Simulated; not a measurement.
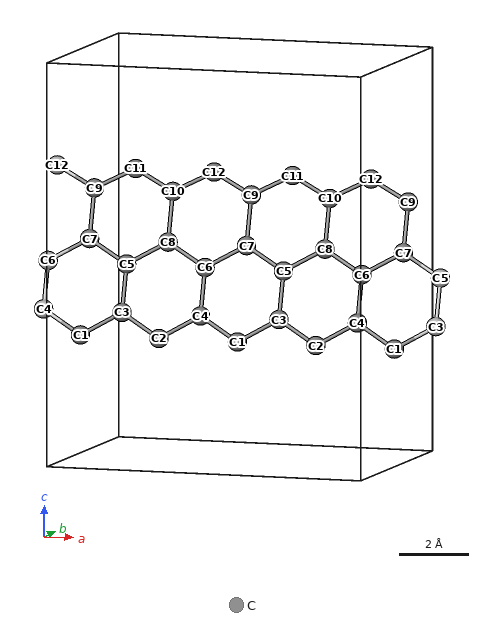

*The input geometry (ball-and-stick view of the 2 repeat of the cell, with the vacuum cut short, seen slightly off an axis; neighbours outside the cell are drawn fainter; atoms are numbered from 1 in the order of the input). An atom can appear more than once, as a periodic image.*

Near neighbours in the periodic cell (some may lie outside the picture): C has 2 C at 1.38 to 1.42 Å; C has 3 C at 1.38 to 1.49 Å.

**Single-point calculation of C**

- system: C (slab, 12 atoms in the cell)
- method: DFT PBE, scalar-relativistic, plane waves, PAW, PAW set soft_1, no spin polarisation

The structure derives from a Materials Project entry. Figures and captions count atoms from 1; the log counts them from 0 in places.

### Output
```
Engine: dft, aarch64-unknown-linux-gnu
Pseudopotentials: kind: paw
Pseudopotential: C, paw, valence charge 4, recommended cutoff 420 eV (normal), [file]
Functional definition: PBE
  parameter kappa = 0.804
  parameter beta = 0.06672455060314922
  exchange = pbe_x(kappa = kappa, mu = beta*pi^2/3)
  correlation = pbe_c(beta = beta)
Crystal: 12 atoms, lattice volume = 879.360 Å³
Basis set: ecut = 420 eV, 17169 PW (Γ), exchange–correlation on 72×120×288 points (8 copies of the dense FFT grid, shifted against one another)
Bands: 36, of which v1, the nominal top of the filled ones, is band 24 counted from 1 (23 counted from 0)
Symmetry: 2 space group operations
Space group: Cm (ITA 8), of the structure as read, at distance tolerance 9.6e-5 Å
k-points: 10 of 18 (time reversal used)
Non-local potential: C, projectors of the file, l = 0: 2, l = 1: 2, l = 2: 1
PAW form: soft (Blöchl's): semilocal exchange-correlation on the pseudo side does not see the compensation charge
PAW one-centre angular grid: C, 110 points (default); XC on 64 Gauss nodes
Initial density: superposition of atomic densities (neutral atoms: chi_scale 0, normalization atom)
Initial wavefunctions: pseudopotential atomic-orbital guess
Functional: x = pbe(κ = 0.804, μ = 0.2195149727645171), c = pbe(β = 0.06672455060314922)
SCF iter   1: F=—  HF=-3004.615271 eV  |F-HF|=—  |Δ(HF+E_count)|=         —  Δρ=4.31e-2  dr2=1.71e1  ethr=3.10e-3  p=0.000 e·Å  D=5.55e-8 V/Å  ΔV_dip=-0.00 eV  dr2_dipole=6.20e-1  V_vac-E_F(+/−)=8.67/8.67 eV  ⟨swp⟩=10.3  Hψ=2229  notcnv=0  defer=22
efield: sawtooth ramp at fractional position 0.7952 (placed from the atoms, in the widest stretch of the axis that holds none; the zero of the levels goes with the place), width 0.0400; the density the first Hamiltonian is built on has a dipole p = 0.000 e·Å; the dipole correction subtracts the counter field D = 5.55e-8 V/Å, which shifts the + side's vacuum level by -0.00 eV against the − side's; the planar-averaged density in the ramp window peaks in size at 2.4e-7 e/Å³
preconditioner: auto → LDOS  [insulator: Δε(μ)=0.130 eV  Ē_g=13.304 eV  σ=0.100 eV  W_gap=0.64  n_scr=76 (ndim 8)  ℏωp=8.5 eV  f_vac=0.776  D(μ)=9.70/eV (n_scr^D=30)  ε∞_Penn≈1.4  β→1.0]
SCF iter   2: F=—  HF=-2998.583821 eV  |F-HF|=—  |Δ(HF+E_count)|=    6.03e0  Δρ=1.19e-2  dr2=2.01e0  ethr=3.10e-3  p=0.129 e·Å  D=2.65e-2 V/Å  ΔV_dip=-0.54 eV  dr2_dipole=1.01e-1  V_vac-E_F(+/−)=6.47/7.01 eV  ⟨swp⟩=4.8  Hψ=1014  notcnv=0  defer=46
SCF iter   3: F=—  HF=-2998.545699 eV  |F-HF|=—  |Δ(HF+E_count)|=   3.81e-2  Δρ=3.97e-3  dr2=4.28e-1  ethr=3.10e-3  p=0.092 e·Å  D=1.88e-2 V/Å  ΔV_dip=-0.38 eV  dr2_dipole=1.75e-2  V_vac-E_F(+/−)=6.49/6.87 eV  ⟨swp⟩=3.9  Hψ=762  notcnv=0  defer=42
SCF iter   4: F=—  HF=-2998.500251 eV  |F-HF|=—  |Δ(HF+E_count)|=   4.54e-2  Δρ=2.86e-3  dr2=2.09e-1  ethr=8.92e-4  p=0.101 e·Å  D=2.08e-2 V/Å  ΔV_dip=-0.42 eV  dr2_dipole=1.98e-2  V_vac-E_F(+/−)=6.11/6.53 eV  ⟨swp⟩=3.2  Hψ=490  notcnv=0  defer=43
SCF iter   5: F=—  HF=-2998.477023 eV  |F-HF|=—  |Δ(HF+E_count)|=   2.32e-2  Δρ=1.41e-3  dr2=4.26e-2  ethr=4.36e-4  p=0.096 e·Å  D=1.97e-2 V/Å  ΔV_dip=-0.40 eV  dr2_dipole=1.03e-4  V_vac-E_F(+/−)=5.92/6.32 eV  ⟨swp⟩=2.3  Hψ=370  notcnv=0  defer=43
SCF iter   6: F=—  HF=-2998.471193 eV  |F-HF|=—  |Δ(HF+E_count)|=   5.83e-3  Δρ=1.08e-3  dr2=2.16e-2  ethr=8.86e-5  p=0.094 e·Å  D=1.93e-2 V/Å  ΔV_dip=-0.39 eV  dr2_dipole=2.93e-3  V_vac-E_F(+/−)=5.84/6.23 eV  ⟨swp⟩=4.0  Hψ=611  notcnv=0  defer=37
SCF iter   7: F=—  HF=-2998.469977 eV  |F-HF|=—  |Δ(HF+E_count)|=   1.22e-3  Δρ=3.73e-4  dr2=1.97e-3  ethr=4.49e-5  p=0.090 e·Å  D=1.86e-2 V/Å  ΔV_dip=-0.38 eV  dr2_dipole=1.17e-4  V_vac-E_F(+/−)=5.86/6.23 eV  ⟨swp⟩=2.1  Hψ=416  notcnv=0  defer=36
SCF iter   8: F=—  HF=-2998.469781 eV  |F-HF|=—  |Δ(HF+E_count)|=   1.96e-4  Δρ=1.64e-4  dr2=3.83e-4  ethr=4.10e-6  p=0.091 e·Å  D=1.87e-2 V/Å  ΔV_dip=-0.38 eV  dr2_dipole=2.63e-5  V_vac-E_F(+/−)=5.88/6.26 eV  ⟨swp⟩=2.7  Hψ=563  notcnv=0  defer=36
SCF iter   9: F=—  HF=-2998.469800 eV  |F-HF|=—  |Δ(HF+E_count)|=   1.93e-5  Δρ=5.81e-5  dr2=6.64e-5  ethr=7.98e-7  p=0.091 e·Å  D=1.87e-2 V/Å  ΔV_dip=-0.38 eV  dr2_dipole=9.27e-6  V_vac-E_F(+/−)=5.88/6.26 eV  ⟨swp⟩=2.5  Hψ=465  notcnv=0  defer=36
SCF iter  10: F=—  HF=-2998.469843 eV  |F-HF|=—  |Δ(HF+E_count)|=   4.21e-5  Δρ=2.46e-5  dr2=1.67e-5  ethr=1.38e-7  p=0.091 e·Å  D=1.88e-2 V/Å  ΔV_dip=-0.38 eV  dr2_dipole=2.72e-6  V_vac-E_F(+/−)=5.89/6.27 eV  ⟨swp⟩=2.0  Hψ=516  notcnv=0  defer=36
SCF iter  11: F=—  HF=-2998.469843 eV  |F-HF|=—  |Δ(HF+E_count)|=   2.07e-7  Δρ=7.70e-6  dr2=1.04e-6  ethr=3.48e-8  p=0.091 e·Å  D=1.88e-2 V/Å  ΔV_dip=-0.38 eV  dr2_dipole=7.37e-8  V_vac-E_F(+/−)=5.89/6.27 eV  ⟨swp⟩=1.0  Hψ=323  notcnv=0  defer=36
SCF iter  12: F=—  HF=-2998.469844 eV  |F-HF|=—  |Δ(HF+E_count)|=   1.20e-6  Δρ=3.01e-6  dr2=1.55e-7  ethr=2.16e-9  p=0.092 e·Å  D=1.88e-2 V/Å  ΔV_dip=-0.38 eV  dr2_dipole=9.21e-9  V_vac-E_F(+/−)=5.89/6.27 eV  ⟨swp⟩=2.0  Hψ=375  notcnv=0  defer=36
SCF iter  13: F=-2998.469844 eV  HF=-2998.469844 eV  |F-HF|=1.28e-8  |Δ(HF+E_count)|=   1.16e-7  Δρ=1.83e-6  dr2=7.02e-8  ethr=2.08e-10  p=0.092 e·Å  D=1.89e-2 V/Å  ΔV_dip=-0.38 eV  dr2_dipole=8.49e-9  V_vac-E_F(+/−)=5.89/6.27 eV  ⟨swp⟩=32.4  Hψ=4015  notcnv=0
SCF 1 converged in 13 iterations: F = -2998.469844 eV  dr2 = 7.02e-8
  greatest PAW one-centre occupation: 0.698 electrons in one spin orbital (limit 2), on the C atom at site 11 (counted from 0), in its partial waves of l = 0
```

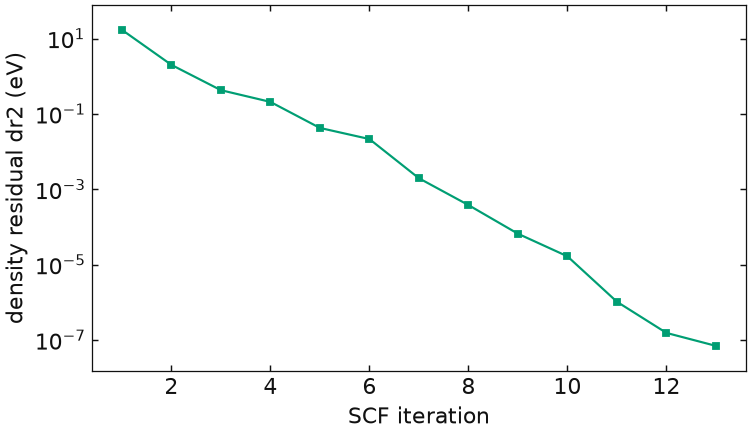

*Convergence of the self-consistent field: density residual dr2 against the SCF iteration.*

The residual falls at every step.

```
WARN: The output density's exchange-correlation potential varies sharply where the density is thin. Do not read a vacuum level from v_tot or v_xc, or from such a field of the output density. On a cell that repeats whose density bears no net charge and no dipole along the vacuum's axis use v_es (v_loc + v_h of the components); under efield.dipole_correction with no amplitude use v_es + v_field, which holds any external_charges[].barrier, or the levels of the report's work_function block, which leave it out; under a non-zero efield.amplitude the vacuum is tilted and has no level; on a cell that repeats and bears such a dipole with no correction it is tilted too, and efield.dipole_correction with no amplitude gives each side of its ramp a level where efield: is served; in a cell that repeats whose density bears a net charge (total_charge, or a fill off its count) it is curved and has none; of a slab under crystal.periodic whose density bears no net charge use v_es, which has a level on each side, short of where the two are joined; of another it falls or rises all the way out and has none; of a slab beside external_charges read slab_vacuum_level instead, which it has where they leave it neutral. The grid or the basis barely resolves most such structure, and the values can differ between equally converged runs; as a rule a tighter scf.convergence.dr2_threshold does not remove it. Where the density itself ripples (under the LDA too) a higher basis.ecutwfc lessens it. The files hold the spikes' plane waves up to the density's cutoff. Files: v_tot_of_output_density and the like, and their columns of v_z.tsv (output.write_potential); v_xc_of_output_density and the like, and their columns of v_comp_z.tsv (output.write_potential_components). Measured: with its Gaussian average of σ = 0.25 Å subtracted twice, the exchange-correlation potential is over 0.1 eV at 2154 of the grid points where the equally averaged density (valence and model cores) is under 1e-3 e/Å³, and 0.473 eV at the most among them, at an averaged density of 4.2e-6 e/Å³. The input density's (outcome.potential() and, of a run that writes arrays, v_tot and v_xc) is over 0.1 eV, so measured, at 2036 points of its own thin density, 0.428 eV at the most. See output.write_potential in the manual, Limitations
SCF converged after 13 iterations
Free energy (F): -2998.469844 eV
Harris-Foulkes:  -2998.469844 eV  (|F-HF|=1.28e-8)
Internal energy: -2998.408195 eV  (E = F + TS)
E sigma→0 (E₀):  -2998.439020 eV
Entropy (-TS):   -0.061649 eV (-5.137 meV/atom)
Fermi energy:    -4.427365 eV
Dipole field:    D = 0.018801 V/Å  (p = 0.091366 e·Å, saw-weighted, corrected)
Work function:   Φ+ = 5.8874 eV   Φ− = 6.2689 eV
Levels:          The Fermi level and band energies are counted from a zero that moves with the ramp; work functions are not
--- Per-component energies (eV) ---
  E_band       = -594.605727
  E_kinetic    = 1035.959536
  E_local      = -13926.572762  (includes V_loc(G=0)·N_el)
  E_nonlocal   = 286.910126
  E_hartree    = 6390.642659
  E_xc         = -553.876269
  E_vxc        = -680.724239  (∫ρ·V_xc dr)
  E_paw        = -1198.955162  (= ΣΔE_a)
  E_vpaw       = -91.447953  (= ΣTr[D̂ρ^β])
  E_aug_tail   = 0.000189  (compensation charges beyond the density's cutoff)
  E_efield     = 0.000859  (sawtooth field / dipole correction)
  E_vefield    = -0.015401  (∫n·V_field dr)
  E_ewald      = 4967.482628
  E_smearing   = -0.061649  (= −TS)
  E_closure    = 0.000000  (closes the sum)
  Σ components = -2998.469844   (vs F -2998.469844, Δ=0.00e0)
--- Forces (eV/Å), atoms counted from 1 ---
  atom   1  C      0.00002204     0.42148143     1.70663342
  atom   2  C      0.00002204     0.42148143     1.70663342
  atom   3  C     -0.00001671    -0.80270276    -3.20885243
  atom   4  C     -0.00001671    -0.80270276    -3.20885243
  atom   5  C     -0.00048234     0.38020597     1.49492437
  atom   6  C     -0.00048234     0.38020597     1.49492437
  atom   7  C      0.00044212    -0.00705103    -0.01384407
  atom   8  C      0.00044212    -0.00705103    -0.01384407
  atom   9  C     -0.00009846     0.01514748     0.02542847
  atom  10  C     -0.00009846     0.01514748     0.02542847
  atom  11  C      0.00013337    -0.00703132    -0.00420105
  atom  12  C      0.00013337    -0.00703132    -0.00420105
  max |Σ_I F_I| component: 1.77e-4 eV/Å
--- Band table (eV; the first three rows and the last of 10) ---
  k-point 0: bands = ["-23.0263", "-21.3353", "-18.9944", "-18.8682", "-18.8192", "-17.1992", "-16.9850", "-15.2055", "-15.1855", "-14.5746", "-11.4787", "-11.3243", "-11.0066", "-10.5390", "-10.3027", "-9.3059", "-9.1270", "-7.6439", "-7.3221", "-6.4579", "-6.3875", "-4.8707", "-4.7396", "-4.7043", "-3.8134", "-3.7705", "-3.4165", "-1.9911", "-1.5078", "-0.4413", "-0.0227", "1.0102", "1.4582", "1.9164", "2.1249", "2.3049"]
  k-point 1: bands = ["-23.0263", "-21.3353", "-18.9944", "-18.8682", "-18.8192", "-17.1992", "-16.9850", "-15.2055", "-15.1855", "-14.5746", "-11.4786", "-11.3243", "-11.0067", "-10.5390", "-10.3026", "-9.3059", "-9.1270", "-7.6440", "-7.3222", "-6.4579", "-6.3875", "-4.8706", "-4.7394", "-4.7043", "-3.8134", "-3.7696", "-3.4165", "-1.9911", "-1.5078", "-0.4445", "0.2627", "1.0451", "1.3114", "1.6624", "1.8739", "2.2519"]
  k-point 2: bands = ["-22.9051", "-21.2183", "-20.0588", "-18.8869", "-18.5506", "-17.1733", "-16.3334", "-15.7321", "-14.4914", "-13.8821", "-12.1282", "-10.8594", "-10.8053", "-10.7665", "-10.5357", "-9.5997", "-9.1602", "-8.1311", "-7.5661", "-7.1733", "-6.2355", "-4.9529", "-4.6611", "-4.5270", "-3.9437", "-3.8299", "-3.5064", "-1.6691", "-0.4954", "-0.2025", "0.1469", "1.1837", "1.6260", "2.0199", "2.2834", "2.4713"]
  k-point 9: bands = ["-21.9413", "-21.9413", "-20.2902", "-20.2902", "-18.0308", "-18.0308", "-14.3747", "-14.3747", "-13.1357", "-13.1357", "-12.4832", "-12.4831", "-10.9189", "-10.9188", "-10.2017", "-10.2017", "-9.7036", "-9.7035", "-8.0278", "-8.0278", "-6.0012", "-6.0012", "-4.4740", "-4.4739", "-4.3787", "-4.3786", "-1.3841", "-1.3839", "1.2485", "1.2560", "1.5864", "1.9961", "2.2813", "2.5828", "2.9302", "2.9848"]
```

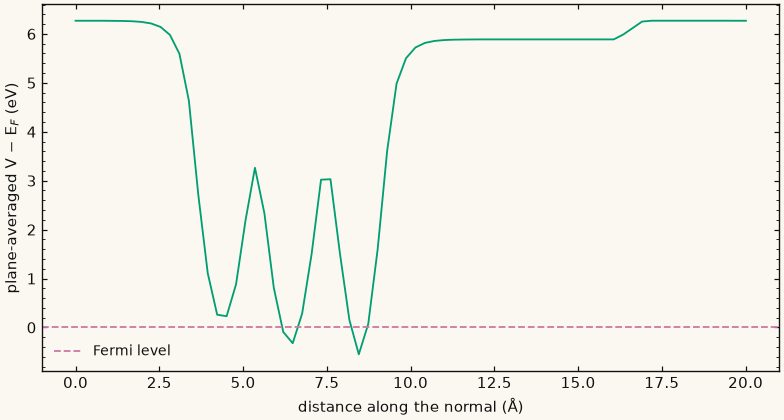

*Plane average of the electrostatic potential energy of an electron across the cell, from the Fermi level.*

The vacuum level lies 5.89 eV above the Fermi level on the upper side and 6.27 eV on the lower.

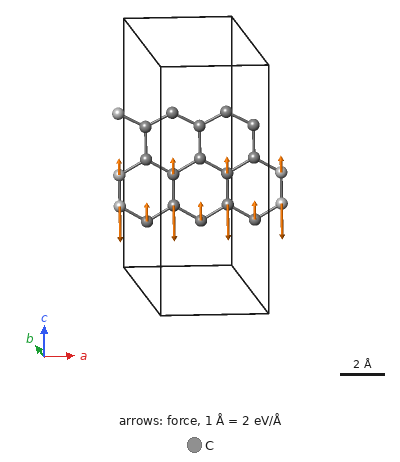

*Forces on the atoms as orange arrows (ball-and-stick view of the cell of the calculation, with the vacuum cut short, seen slightly off an axis; neighbours outside the cell are drawn fainter); the smallest are left out.*

The largest act on C3, C4 (3.31 eV/Å); C1, C2 (1.76 eV/Å); C5, C6 (1.54 eV/Å). Atoms are counted from 1 in the order of the input and aren't labelled in the picture. The geometry is not a stationary point of this energy.

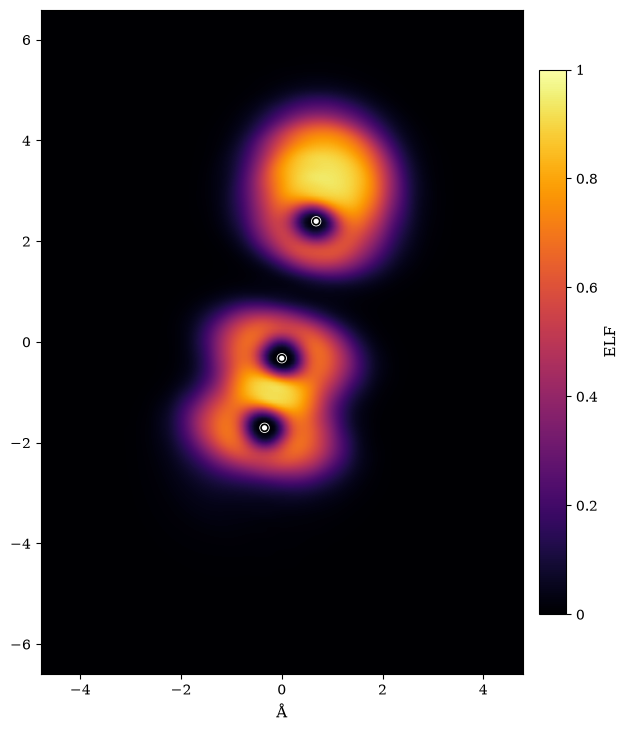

*ELF on the (100) plane of the calculation cell, a cut from vacuum to vacuum. Circles mark the nuclei in the plane (C).*

The fields are those of the smooth PAW valence density.

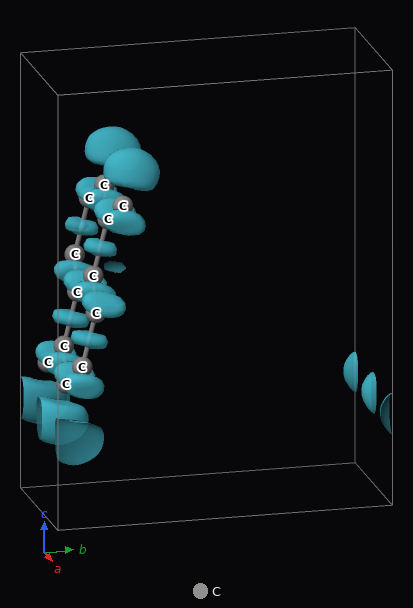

*Isosurface of the electron localisation function at 0.85 (cyan), seen slightly off an axis. Core shells and regions of very low density are left out. Sticks mark near contacts.*

Values along some short contacts: C–C (1.38 Å): the ELF peaks at about 0.90 between the atoms (localised, shared-pair bonding). C–C (1.42 Å): the ELF peaks at about 0.90 between the atoms, which marks a shared electron pair.

The run was set up as follows.

### The input
```yaml
crystal:
  lattice:
    - [4.9326910638, 0.0, 0.0]
    - [-1.2331727659, 8.7858796652, 0.0]
    - [0.0, 0.0, 20.2907143276]
  atoms:
    - { symbol: C, position: [0.0197005045, 0.0788020181, 0.1971345087] }
    - { symbol: C, position: [0.5197005045, 0.0788020181, 0.1971345087] }
    - { symbol: C, position: [0.2746256306, 0.0985025226, 0.2311704171] }
    - { symbol: C, position: [0.7746256306, 0.0985025226, 0.2311704171] }
    - { symbol: C, position: [0.2844758829, 0.1379035317, 0.2992422339] }
    - { symbol: C, position: [0.7844758829, 0.1379035317, 0.2992422339] }
    - { symbol: C, position: [0.0392966974, 0.1571967136, 0.3324023517] }
    - { symbol: C, position: [0.5392966974, 0.1571967136, 0.3324023517] }
    - { symbol: C, position: [0.0496769426, 0.1987212268, 0.4035397394] }
    - { symbol: C, position: [0.5496769426, 0.1987212268, 0.4035397394] }
    - { symbol: C, position: [0.3040736089, 0.2163107297, 0.4332382875] }
    - { symbol: C, position: [0.8040736089, 0.2163107297, 0.4332382875] }
basis:
  ecutwfc: 420
kpoints:
  mp_grid: { grid: [6, 3, 1] }
hamiltonian:
  xc: pbe
  pseudopotentials: { kind: paw, paw: { folder: soft_1 } }
scf:
  occupations: { method: gaussian, width: 0.1 }
output:
  forces: true
  eigenvalues: true
  write_density: true
  write_potential: true
  elf: true
  volumetric_format: npy
efield:
  axis: 3
  dipole_correction: true
  ramp_width: 0.04
```

Launched with:
```bash
dft run input.yaml --threads 4 --pin off --max-ram 12288MiB --backend cpu --events-out ev --progress --plain --runs-dir out
```

### Results in brief

| quantity | value |
| --- | --- |
| outcome | converged |
| electrons treated | 48 |
| free energy | −2998.4698 eV |
| vacuum level above the Fermi level, top face | 5.89 eV |
| vacuum level above the Fermi level, bottom face | 6.27 eV |
| Fermi energy | −4.427 eV |
| gap on the k-point mesh | 0.10 eV |
| vacuum level above the Fermi level (upper face) | 5.89 eV |
| largest force (length of the vector) | 3.308 eV/Å |
| hardware | 4 threads of Arm Neoverse V2, 24 GiB of memory available, shared host |
| wall time | 11 s (CPU time 41 s) |
| peak memory | 1.1 GiB |

### Remarks

Warnings of the run: the exchange-correlation potential is rough where the density is thin.
